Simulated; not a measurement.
**Cu12N: geometry relaxation (part 2 of 2)**

Continued. System: Cu12N (slab, 13 atoms in the cell). Method: DFT PBE, scalar-relativistic, plane waves, PAW, PAW set soft_1, no spin polarisation; cutoff 420 eV, 5×5×1 k-mesh, Gaussian smearing of 0.1 eV. The structure derives from an entry of the Crystallography Open Database. The input holds or restrains some coordinates.

Geometry of the input (Å; fractional positions):
```
5.1320  0.0000  0.0000
0.0000  5.1320  0.0000
0.0000  0.0000  19.0279
Cu 0.2500  0.2500  0.2102
Cu 0.2500  0.7500  0.2102
Cu 0.7500  0.2500  0.2102
Cu 0.7500  0.7500  0.2102
Cu 0.0000  0.0000  0.3029
Cu 0.0000  0.5000  0.3029
Cu 0.5000  0.0000  0.3029
Cu 0.5000  0.5000  0.3029
Cu 0.2500  0.2500  0.3956
Cu 0.2500  0.7500  0.3956
Cu 0.7500  0.2500  0.3956
Cu 0.7500  0.7500  0.3956
N  0.3333  0.5000  0.4568
```

```
SCF converged after 4 iterations
Free energy (F): -79879.262806 eV
Harris-Foulkes:  -79879.262806 eV  (|F-HF|=1.58e-8)
Internal energy: -79879.240027 eV  (E = F + TS)
E sigma→0 (E₀):  -79879.251416 eV
Entropy (-TS):   -0.022779 eV (-1.752 meV/atom)
Fermi energy:    1.166404 eV
Dipole field:    D = -0.064782 V/Å  (p = -0.179412 e·Å, saw-weighted, corrected)
Work function:   Φ+ = 5.7574 eV   Φ− = 4.5248 eV
Levels:          The Fermi level and band energies are counted from a zero that moves with the ramp; work functions are not
Vacuum region:   at the solve's end the planar-averaged density reaches -4.85e-5 e/Å³ inside the ramp window [0.7610, 0.9061] (bound 1e-5 e/Å³); by the running means of the window's planes the mean density over a ramp is at most 1.04e-5 e/Å³, which is held to the bound (the quickstart, § The vacuum guard, A window that rings)
--- Per-component energies (eV) ---
  E_band       = -7857.781829
  E_kinetic    = 3254.723366
  E_local      = -365602.361847  (includes V_loc(G=0)·N_el)
  E_nonlocal   = 10738.661192
  E_hartree    = 176918.041800
  E_xc         = -875.304036
  E_vxc        = -1127.680944  (∫ρ·V_xc dr)
  E_paw        = -21924.917684  (= ΣΔE_a)
  E_vpaw       = -8949.386527  (= ΣTr[D̂ρ^β])
  E_aug_tail   = 0.012421  (compensation charges beyond the density's cutoff)
  E_efield     = 0.005811  (sawtooth field / dipole correction)
  E_vefield    = -7.831582  (∫n·V_field dr)
  E_ewald      = 117611.898949
  E_smearing   = -0.022779  (= −TS)
  E_closure    = 0.000000  (closes the sum)
  Σ components = -79879.262806   (vs F -79879.262806, Δ=0.00e0)
--- Forces (eV/Å), atoms counted from 1 ---
  atom   1  Cu    -0.03247301     0.00396829     0.00073101
  atom   2  Cu    -0.03247301    -0.00396829     0.00073101
  atom   3  Cu     0.02745437    -0.04130319     0.03898279
  atom   4  Cu     0.02745437     0.04130319     0.03898279
  atom   5  Cu     0.00169558     0.00000000    -0.04150437
  atom   6  Cu    -0.06254009     0.00000000    -0.22619619
  atom   7  Cu     0.00693525     0.00000000    -0.12230651
  atom   8  Cu     0.11257272     0.00000000    -0.47557215
  atom   9  Cu    -0.32083716    -0.75644808     0.19377904
  atom  10  Cu    -0.32083716     0.75644808     0.19377904
  atom  11  Cu    -0.13280668     0.01235118     0.19630214
  atom  12  Cu    -0.13280668    -0.01235118     0.19630214
  atom  13  N      0.85866965     0.00000000     0.00581264
  max |Σ_I F_I| component: 1.77e-4 eV/Å
--- Band table (eV; the first three rows and the last of 9) ---
  k-point 0: bands = ["-111.8217", "-111.8170", "-111.5130", "-111.3956", "-111.3887", "-111.3725", "-110.9621", "-110.9578", "-110.9566", "-110.9521", "-110.9330", "-110.9286", "-69.4291", "-69.3934", "-69.1024", "-69.0951", "-69.0425", "-69.0174", "-68.8998", "-68.8967", "-68.8629", "-68.7958", "-68.7931", "-68.7707", "-68.7678", "-68.7537", "-68.7525", "-68.7396", "-68.7347", "-68.7339", "-68.3918", "-68.3869", "-68.3824", "-68.3772", "-68.3739", "-68.3351", "-68.3350", "-68.3310", "-68.3264", "-68.3228", "-68.3186", "-68.3178", "-68.3151", "-68.3102", "-68.3088", "-68.3046", "-68.2757", "-68.2716", "-12.7236", "-7.1856", "-4.5702", "-3.8544", "-3.7952", "-3.7833", "-3.7024", "-3.6126", "-3.4162", "-3.4120", "-3.2245", "-3.1650", "-2.9576", "-2.9226", "-2.8946", "-2.7619", "-2.6887", "-2.4876", "-2.1942", "-2.1483", "-2.0447", "-2.0036", "-1.9598", "-1.9257", "-1.8646", "-1.8241", "-1.7951", "-1.7128", "-1.6587", "-1.6496", "-1.6041", "-1.6037", "-1.5954", "-1.5705", "-1.4351", "-1.3998", "-1.2310", "-1.1907", "-1.1140", "-1.0446", "-1.0026", "-0.9936", "-0.8764", "-0.8639", "-0.8241", "-0.7426", "-0.6436", "-0.6287", "-0.6006", "-0.5693", "-0.5584", "-0.5117", "-0.4704", "-0.4368", "-0.3889", "-0.3762", "-0.3366", "-0.3304", "-0.3223", "-0.2773", "-0.2715", "-0.2423", "-0.0599", "0.0815", "0.2902", "0.7176", "0.7673", "0.8827", "0.9013", "1.0998", "1.1064", "2.0100", "2.8740", "3.5146", "3.9249", "4.0333", "4.4504", "4.6481", "5.6277", "6.2409", "6.4564", "6.8158", "7.1926", "7.3153", "7.4714", "7.9406", "8.5875", "8.5968", "8.8097", "9.1720", "9.2629", "9.5475"]
  k-point 1: bands = ["-111.8212", "-111.8175", "-111.5130", "-111.3953", "-111.3890", "-111.3725", "-110.9617", "-110.9582", "-110.9562", "-110.9526", "-110.9326", "-110.9290", "-69.4256", "-69.3966", "-69.1017", "-69.0958", "-69.0403", "-69.0200", "-68.8997", "-68.8967", "-68.8609", "-68.7957", "-68.7880", "-68.7704", "-68.7681", "-68.7537", "-68.7525", "-68.7444", "-68.7371", "-68.7340", "-68.3885", "-68.3820", "-68.3778", "-68.3775", "-68.3715", "-68.3398", "-68.3389", "-68.3357", "-68.3260", "-68.3224", "-68.3201", "-68.3184", "-68.3147", "-68.3108", "-68.3085", "-68.3051", "-68.2753", "-68.2720", "-12.7115", "-6.9716", "-4.4578", "-4.3906", "-3.7191", "-3.6559", "-3.5852", "-3.4925", "-3.3922", "-3.3286", "-3.1567", "-3.0975", "-2.9486", "-2.8536", "-2.8328", "-2.7727", "-2.6523", "-2.5101", "-2.2854", "-2.1982", "-2.1330", "-2.0751", "-2.0359", "-2.0076", "-1.8476", "-1.7808", "-1.7420", "-1.7226", "-1.6893", "-1.6318", "-1.6151", "-1.5730", "-1.5665", "-1.5197", "-1.4694", "-1.3893", "-1.3098", "-1.1363", "-1.1127", "-1.0649", "-1.0332", "-0.9853", "-0.9591", "-0.9013", "-0.8643", "-0.8048", "-0.7658", "-0.6824", "-0.6741", "-0.6490", "-0.6173", "-0.5715", "-0.5554", "-0.4702", "-0.4605", "-0.4386", "-0.4166", "-0.4023", "-0.3697", "-0.3492", "-0.3384", "-0.2741", "-0.1642", "-0.0827", "-0.0781", "0.2969", "0.6087", "1.0778", "1.2490", "1.4336", "1.7260", "2.7134", "3.0776", "3.4765", "3.5523", "3.8680", "4.6622", "4.8855", "5.8189", "5.9064", "6.1132", "6.8255", "6.9159", "7.3481", "7.5935", "7.9823", "8.2342", "9.1451", "9.2109", "9.4193", "9.4302", "9.7155"]
  k-point 2: bands = ["-111.8201", "-111.8186", "-111.5129", "-111.3948", "-111.3894", "-111.3725", "-110.9606", "-110.9593", "-110.9551", "-110.9537", "-110.9315", "-110.9301", "-69.4166", "-69.4052", "-69.0998", "-69.0975", "-69.0344", "-69.0264", "-68.8997", "-68.8967", "-68.8575", "-68.7956", "-68.7747", "-68.7696", "-68.7687", "-68.7576", "-68.7537", "-68.7526", "-68.7408", "-68.7340", "-68.3830", "-68.3796", "-68.3689", "-68.3651", "-68.3624", "-68.3527", "-68.3502", "-68.3480", "-68.3246", "-68.3226", "-68.3213", "-68.3198", "-68.3135", "-68.3121", "-68.3075", "-68.3062", "-68.2743", "-68.2731", "-12.6918", "-6.3558", "-5.4138", "-4.0860", "-3.7442", "-3.4787", "-3.3848", "-3.3150", "-3.1998", "-3.1294", "-3.0424", "-2.9656", "-2.9314", "-2.8587", "-2.8311", "-2.7248", "-2.6308", "-2.5624", "-2.4491", "-2.3716", "-2.2542", "-2.1692", "-2.0979", "-1.9462", "-1.9314", "-1.8224", "-1.8002", "-1.7278", "-1.6139", "-1.6083", "-1.5702", "-1.5493", "-1.4999", "-1.4934", "-1.4360", "-1.3196", "-1.2781", "-1.2535", "-1.2239", "-1.1966", "-1.1411", "-1.0918", "-1.0773", "-1.0040", "-0.9682", "-0.9216", "-0.8664", "-0.8422", "-0.8302", "-0.8221", "-0.7199", "-0.6852", "-0.6606", "-0.6285", "-0.5740", "-0.5434", "-0.5188", "-0.4826", "-0.4211", "-0.4155", "-0.3934", "-0.3169", "-0.2862", "-0.2687", "-0.2511", "0.4088", "0.6284", "1.3388", "1.7737", "1.9082", "2.2160", "2.5333", "2.7667", "3.2978", "3.6233", "4.4034", "4.8700", "5.0623", "5.4911", "6.0201", "6.4957", "6.5555", "7.2789", "7.6345", "7.8336", "8.0725", "8.3938", "8.7362", "8.8506", "9.1639", "9.2468", "9.4389"]
  k-point 8: bands = ["-111.8201", "-111.8186", "-111.5129", "-111.3946", "-111.3895", "-111.3727", "-110.9597", "-110.9583", "-110.9560", "-110.9546", "-110.9315", "-110.9301", "-69.4165", "-69.4051", "-69.0990", "-69.0968", "-69.0343", "-69.0264", "-68.8986", "-68.8926", "-68.8575", "-68.7832", "-68.7747", "-68.7729", "-68.7658", "-68.7575", "-68.7552", "-68.7548", "-68.7477", "-68.7410", "-68.3720", "-68.3689", "-68.3676", "-68.3641", "-68.3546", "-68.3545", "-68.3527", "-68.3447", "-68.3406", "-68.3365", "-68.3220", "-68.3205", "-68.3127", "-68.3113", "-68.3089", "-68.3077", "-68.2743", "-68.2731", "-12.6780", "-5.5378", "-4.7686", "-4.5990", "-4.0798", "-3.5782", "-3.4730", "-3.2237", "-3.0863", "-2.9743", "-2.8542", "-2.7824", "-2.7043", "-2.6822", "-2.5889", "-2.5558", "-2.5035", "-2.4360", "-2.4015", "-2.3493", "-2.2998", "-2.2727", "-2.2262", "-2.0938", "-2.0178", "-1.9226", "-1.8461", "-1.8161", "-1.7940", "-1.7551", "-1.7089", "-1.6081", "-1.4861", "-1.4224", "-1.3846", "-1.3578", "-1.3261", "-1.2740", "-1.2466", "-1.2427", "-1.1868", "-1.1250", "-1.1117", "-1.0901", "-1.0761", "-1.0159", "-0.9969", "-0.9712", "-0.9246", "-0.8727", "-0.8404", "-0.8200", "-0.7964", "-0.7528", "-0.7198", "-0.7181", "-0.6804", "-0.6360", "-0.5978", "-0.5524", "-0.4713", "-0.4156", "-0.3452", "-0.3390", "-0.3231", "-0.0452", "0.1259", "0.5026", "0.7890", "1.4893", "1.6752", "2.6541", "3.1180", "4.1935", "4.3113", "5.6004", "5.6811", "6.6727", "6.8396", "6.9419", "7.1686", "7.4412", "7.6629", "8.4342", "8.5549", "8.6684", "8.7918", "8.9818", "9.4957", "9.5843", "9.6265", "9.7056"]
--- Relaxed structure (4 steps of the walk, 4 accepted, 0 SCFs on fresh bases) ---
  F+E_penalty+E_count = -79879.26280588 eV   max|allowed force component| = 5.813e-3 eV/Å
  atoms:
    - { symbol: Cu, position: [0.25, 0.25, 0.21021728030000006] }
    - { symbol: Cu, position: [0.25, 0.75, 0.21021728030000006] }
    - { symbol: Cu, position: [0.75, 0.25, 0.21021728030000006] }
    - { symbol: Cu, position: [0.75, 0.75, 0.21021728030000006] }
    - { symbol: Cu, position: [0.0, 0.0, 0.30292412950000003] }
    - { symbol: Cu, position: [0.0, 0.5, 0.30292412950000003] }
    - { symbol: Cu, position: [0.5, 0.0, 0.30292412950000003] }
    - { symbol: Cu, position: [0.5, 0.5, 0.30292412950000003] }
    - { symbol: Cu, position: [0.25, 0.25, 0.39562531900000003] }
    - { symbol: Cu, position: [0.25, 0.75, 0.39562531900000003] }
    - { symbol: Cu, position: [0.75, 0.25, 0.39562531900000003] }
    - { symbol: Cu, position: [0.75, 0.75, 0.39562531900000003] }
    - { symbol: N, position: [0.3333333333, 0.5, 0.4560405403894788] }
```

Trajectory as extended XYZ (Å, eV, eV/Å), 4 frames, from step=1 to step=4:
```
13
Lattice="5.1320 0.0000 0.0000 0.0000 5.1320 0.0000 0.0000 0.0000 19.0279" Properties=species:S:1:pos:R:3:forces:R:3 step=1 energy=-79879.26123
Cu    1.2830    1.2830    4.0000   -0.0326   0.0029   0.0010
Cu    1.2830    3.8490    4.0000   -0.0326  -0.0029   0.0010
Cu    3.8490    1.2830    4.0000    0.0277  -0.0425   0.0387
Cu    3.8490    3.8490    4.0000    0.0277   0.0425   0.0387
Cu    0.0000    0.0000    5.7640    0.0021   0.0000  -0.0412
Cu    0.0000    2.5660    5.7640   -0.0612   0.0000  -0.2232
Cu    2.5660    0.0000    5.7640    0.0061   0.0000  -0.1199
Cu    2.5660    2.5660    5.7640    0.1110   0.0000  -0.4690
Cu    1.2830    1.2830    7.5279   -0.2789  -0.6433   0.2928
Cu    1.2830    3.8490    7.5279   -0.2789   0.6433   0.2928
Cu    3.8490    1.2830    7.5279   -0.1347   0.0160   0.2027
Cu    3.8490    3.8490    7.5279   -0.1347  -0.0160   0.2027
N     1.7107    2.5660    8.6922    0.7790   0.0000  -0.2168
13
Lattice="5.1320 0.0000 0.0000 0.0000 5.1320 0.0000 0.0000 0.0000 19.0279" Properties=species:S:1:pos:R:3:forces:R:3 step=2 energy=-79879.26215
Cu    1.2830    1.2830    4.0000   -0.0326   0.0032   0.0008
Cu    1.2830    3.8490    4.0000   -0.0326  -0.0032   0.0008
Cu    3.8490    1.2830    4.0000    0.0277  -0.0421   0.0388
Cu    3.8490    3.8490    4.0000    0.0277   0.0421   0.0388
Cu    0.0000    0.0000    5.7640    0.0019   0.0000  -0.0415
Cu    0.0000    2.5660    5.7640   -0.0617   0.0000  -0.2243
Cu    2.5660    0.0000    5.7640    0.0064   0.0000  -0.1208
Cu    2.5660    2.5660    5.7640    0.1115   0.0000  -0.4714
Cu    1.2830    1.2830    7.5279   -0.2929  -0.6808   0.2596
Cu    1.2830    3.8490    7.5279   -0.2929   0.6808   0.2596
Cu    3.8490    1.2830    7.5279   -0.1341   0.0147   0.2007
Cu    3.8490    3.8490    7.5279   -0.1341  -0.0147   0.2007
N     1.7107    2.5660    8.6872    0.8057   0.0000  -0.1422
13
Lattice="5.1320 0.0000 0.0000 0.0000 5.1320 0.0000 0.0000 0.0000 19.0279" Properties=species:S:1:pos:R:3:forces:R:3 step=3 energy=-79879.26281
Cu    1.2830    1.2830    4.0000   -0.0325   0.0040   0.0007
Cu    1.2830    3.8490    4.0000   -0.0325  -0.0040   0.0007
Cu    3.8490    1.2830    4.0000    0.0275  -0.0413   0.0390
Cu    3.8490    3.8490    4.0000    0.0275   0.0413   0.0390
Cu    0.0000    0.0000    5.7640    0.0017   0.0000  -0.0415
Cu    0.0000    2.5660    5.7640   -0.0625   0.0000  -0.2262
Cu    2.5660    0.0000    5.7640    0.0069   0.0000  -0.1223
Cu    2.5660    2.5660    5.7640    0.1126   0.0000  -0.4756
Cu    1.2830    1.2830    7.5279   -0.3208  -0.7564   0.1938
Cu    1.2830    3.8490    7.5279   -0.3208   0.7564   0.1938
Cu    3.8490    1.2830    7.5279   -0.1328   0.0123   0.1963
Cu    3.8490    3.8490    7.5279   -0.1328  -0.0123   0.1963
N     1.7107    2.5660    8.6775    0.8587   0.0000   0.0057
13
Lattice="5.1320 0.0000 0.0000 0.0000 5.1320 0.0000 0.0000 0.0000 19.0279" Properties=species:S:1:pos:R:3:forces:R:3 step=4 energy=-79879.26281
Cu    1.2830    1.2830    4.0000   -0.0325   0.0040   0.0007
Cu    1.2830    3.8490    4.0000   -0.0325  -0.0040   0.0007
Cu    3.8490    1.2830    4.0000    0.0275  -0.0413   0.0390
Cu    3.8490    3.8490    4.0000    0.0275   0.0413   0.0390
Cu    0.0000    0.0000    5.7640    0.0017   0.0000  -0.0415
Cu    0.0000    2.5660    5.7640   -0.0625   0.0000  -0.2262
Cu    2.5660    0.0000    5.7640    0.0069   0.0000  -0.1223
Cu    2.5660    2.5660    5.7640    0.1126   0.0000  -0.4756
Cu    1.2830    1.2830    7.5279   -0.3208  -0.7564   0.1938
Cu    1.2830    3.8490    7.5279   -0.3208   0.7564   0.1938
Cu    3.8490    1.2830    7.5279   -0.1328   0.0124   0.1963
Cu    3.8490    3.8490    7.5279   -0.1328  -0.0124   0.1963
N     1.7107    2.5660    8.6775    0.8587   0.0000   0.0058
```

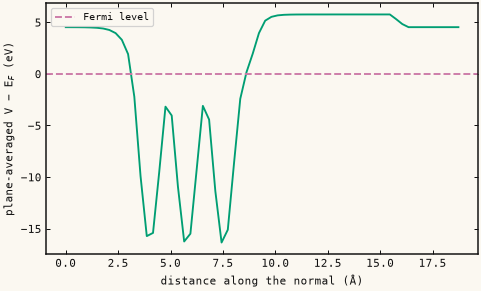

**Figure 1.** Plane average of the electrostatic potential energy of an electron across the cell, from the Fermi level. The vacuum level lies 5.76 eV above the Fermi level on the upper side and 4.52 eV on the lower.

Summary:

| quantity | value |
| --- | --- |
| outcome | converged under the restraints of the input |
| electrons treated | 233 |
| free energy | −79879.2628 eV |
| work function, top face | 5.76 eV |
| work function, bottom face | 4.52 eV |
| Fermi energy | 1.166 eV |
| gap on the k-point mesh | none (metallic) |
| final volume | 501.14 Å³ |
| work function (upper face) | 5.76 eV |
| largest force (length of the vector) at the end, held atoms and coordinates included | 0.859 eV/Å |
| wall time | 61 s (CPU time 3.9 min) |
| peak memory | 1.8 GiB |

Notes:

Warnings of the run: the density in the vacuum is higher than it should be, so vacuum levels may be off. The cell holds an odd number of electrons but the run has no spin polarisation.

Hardware used: 4 threads of Intel Xeon Platinum 8259CL (Skylake/Cascade Lake). The host was shared with other jobs. The program was a development build.
